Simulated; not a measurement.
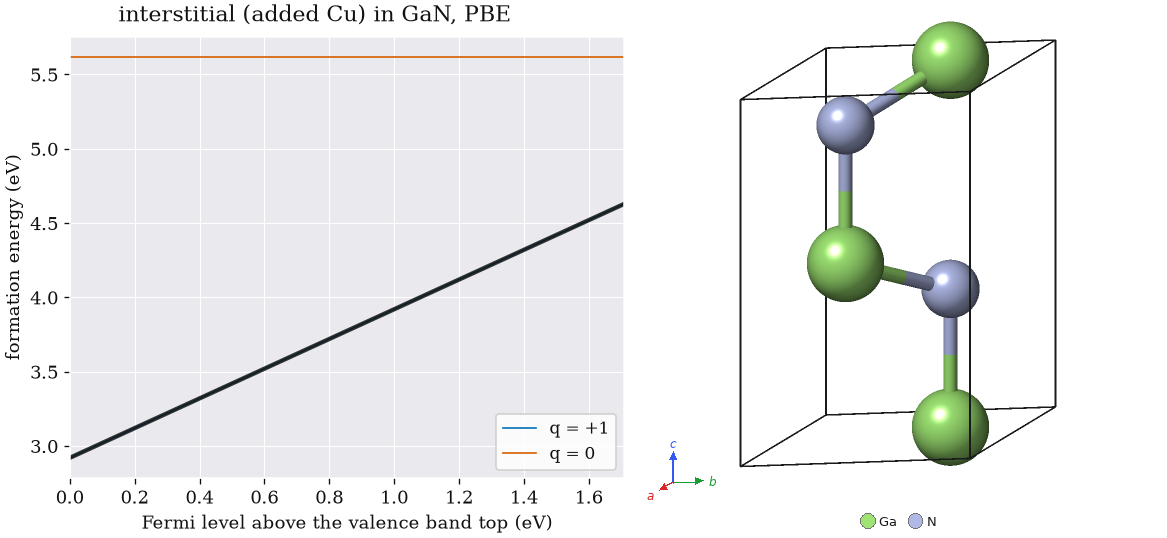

The figure shows the formation energy of each charge state against the Fermi level for interstitial (added Cu) in GaN. The thick line follows the lowest charge state; the axis spans the host's computed gap. The cell is drawn beside the plot.

Cell as given: a = 3.218 Å, b = 3.218 Å, c = 5.243 Å, α = 90.00°, β = 90.00°, γ = 120.00°; 4 atoms.

How it was computed, with an electronic-structure code: charge states of a point defect in a periodic supercell, each relaxed, energies over the elements' standard states with the Fermi level at the host's valence band top, point-charge and potential alignment terms added, no band filling term, levels over that top; plane waves with PAW datasets; energies extrapolated to zero smearing. Level: PBE, allowed.

| setting | value |
| --- | --- |
| host atoms in supercell | 48 |
| wave cutoff | 420 eV |
| k mesh | 2×2×2 |
| occupations | Gaussian |
| smearing width | 0.01 eV |
| k shift | (0.5, 0.5, 0.5) (mesh steps) |
| start displacement | 0 Å |
| defect kind | interstitial |
| removed element | none |
| added element | Cu |
| defect place | (0, 0, 0.1667) (fraction of the host cell vector) |
| host gap | 1.71 eV |
| static dielectric xx yy zz | (10.49, 10.49, 11.69) |

Q: At which Fermi levels does the stable charge change?

A: Of the charges run, +1 is the lowest at every Fermi level in the gap, so no transition level between them lies inside it.

Q: Which charge is stable in p-type, intrinsic and n-type conditions?

A: Of the charges run, the lowest is +1 at the valence band top, +1 at mid-gap and +1 at the conduction band bottom, 1.71 eV higher.

Q: What is the formation energy at mid-gap?

A: With the Fermi level at mid-gap the formation energy is 3.8 eV against the elements' standard states.

Note: charged cell in a neutralising background; coarse k mesh; fractional moment from partly filled bands; narrow smearing for a metal; small supercell; starting moments lost; symmetry that the supercell leaves at the site kept.

Wall time of the runs: PBE single point (48 atoms), 13 s on 4 threads of Arm Neoverse V1; PBE relaxation (2 runs, 49 atoms), 44 to 92 s each on 4 threads of AMD EPYC 9R45 (Zen 5). Launch command: `dft run input.yaml --threads 4 --pin off --max-ram 6144MiB --backend cpu --events-out ev --progress --plain --runs-dir out`. Each time covers all that its run computed. The machines were shared, and the program was a development build.
